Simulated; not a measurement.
```yaml
crystal:
  lattice:
    - [2.92177, 0.00000, 0.00000]
    - [-1.46089, 1.68091, 1.89132]
    - [0.00000, -2.12808, 1.89132]
  atoms:
    - { symbol: W, position: [0.00000, 0.00000, 0.00000] }
    - { symbol: C, position: [0.33333, 0.66667, 0.50000] }
```

Space group P-6m2.

Level of theory: DFT PBE, scalar-relativistic, plane waves, PAW.

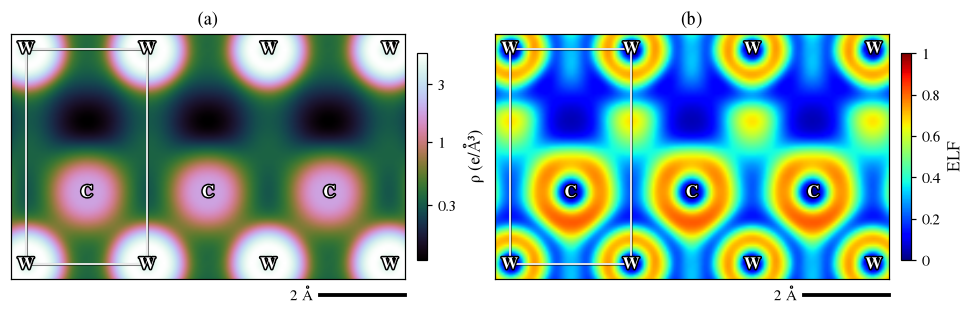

WC. (a) valence charge density (pseudo); (b) electron localisation function on the (110) plane of the conventional cell.

The density is the valence pseudo-density of a PAW calculation; it isn't the true density close to the nuclei.

### Read the bonding off the picture.

The section cuts through W and C sites.
W–C (2.21 Å): the density is about 0.65 e/Å³ at the midpoint; the ELF peaks at about 0.80 in the valence shell of C, 0.7 Å from its nucleus, and is about 0.30 at the midpoint.
W–W (2.85 Å): ρ at the midpoint is about 0.36 e/Å³; the ELF is about 0.30 at the midpoint.
Between the atoms the lowest density in this plane is 0.11 e/Å³.
The features right at W lie inside the PAW spheres, where the map follows smoothed inner orbitals and isn't to be read closely.

### Does the calculation make it a metal, or give it a gap?

It has no gap at the Fermi level at this level of theory.

A run of the PBE single point behind this (2 atoms in its input) took 15 s (wall time) on one thread of Intel Xeon Platinum 8488C (Sapphire Rapids), with a peak memory of 0.53 GiB. Command: `dft run input.yaml --threads 1 --pin off --max-ram 2560MiB --backend cpu --events-out ev --progress --plain --runs-dir out`. The host was shared, so the time is rough. The program was a development build.
